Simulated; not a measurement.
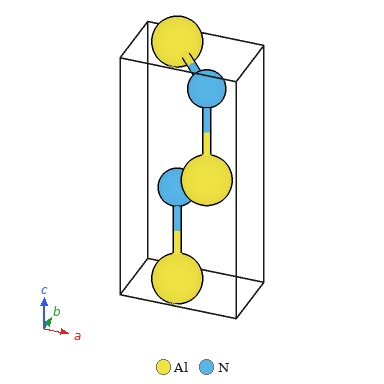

System: AlN, space group P6_3mc (No. 186). The picture shows the cell.

Structure:
```
CELL_PARAMETERS angstrom
3.11100 0.00000 0.00000
-1.55550 2.69421 0.00000
0.00000 0.00000 4.97800
ATOMIC_POSITIONS crystal
Al 0.33333 0.66667 0.00000
Al 0.66667 0.33333 0.50000
N 0.33333 0.66667 0.38500
N 0.66667 0.33333 0.88500
```

Displacement pattern for amplitude 1 (x, y, z for each atom, in the order of the cell):
```csv
atom,x,y,z
Al1,0.00,1.00,0.00
Al2,0.00,-1.00,0.00
N3,0.00,-0.88,0.00
N4,0.00,0.88,0.00
```

Method: a normal mode of the cell frozen into a crystal at growing amplitude, by plane-wave density functional theory with PAW datasets, free energies less that of the undisturbed cell; scalar-relativistic. Level: r2SCAN, no spin polarisation.

wave cutoff 500 eV; k mesh 12×12×6; occupations Gaussian; smearing width 0.05 eV; k shift (0, 0, 0) (mesh steps); start as given.

What does the calculation give for the energy change and force along the mode against mode amplitude? The mode amplitude takes the values −0.120, −0.090, −0.060, −0.030, 0.000, 0.030, 0.060, 0.090, 0.105, 0.120 Å.

The energy rises on both sides of the starting structure, which is therefore the lowest of these points. The energy change is 123.9 meV/cell at mode amplitude −0.120 Å and 130.8 meV/cell at 0.120 Å; the lowest computed point is at mode amplitude 0.000 Å (0.0 meV/cell). The force along the mode falls from 2.03 eV/Å at mode amplitude −0.120 Å to −2.20 eV/Å at 0.120 Å, and changes sign near 0.000 Å. The harmonic force constant k (E = k x²/2 near the start) is 17.7 eV/Å². The phonon wavenumber is 253 cm⁻¹.

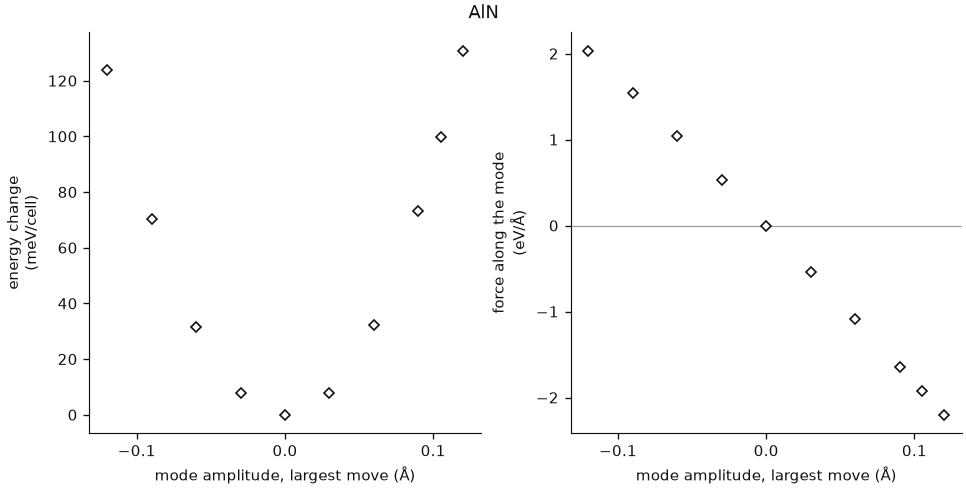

Note: reference crystal is not relaxed.

Time and hardware: 10 of the runs behind this (r2SCAN single point; inputs of 4 atoms) took 7.8 to 14 s of wall time each (median 10 s), on 1 to 2 threads of Arm Neoverse V1 or Intel Xeon Platinum 8259CL (Skylake/Cascade Lake). Launch command of the longest: `dft run input.yaml --threads 2 --pin off --max-ram 5120MiB --backend cpu --events-out ev --progress --plain --runs-dir out`. The hosts were shared with other jobs. The program was a development build.
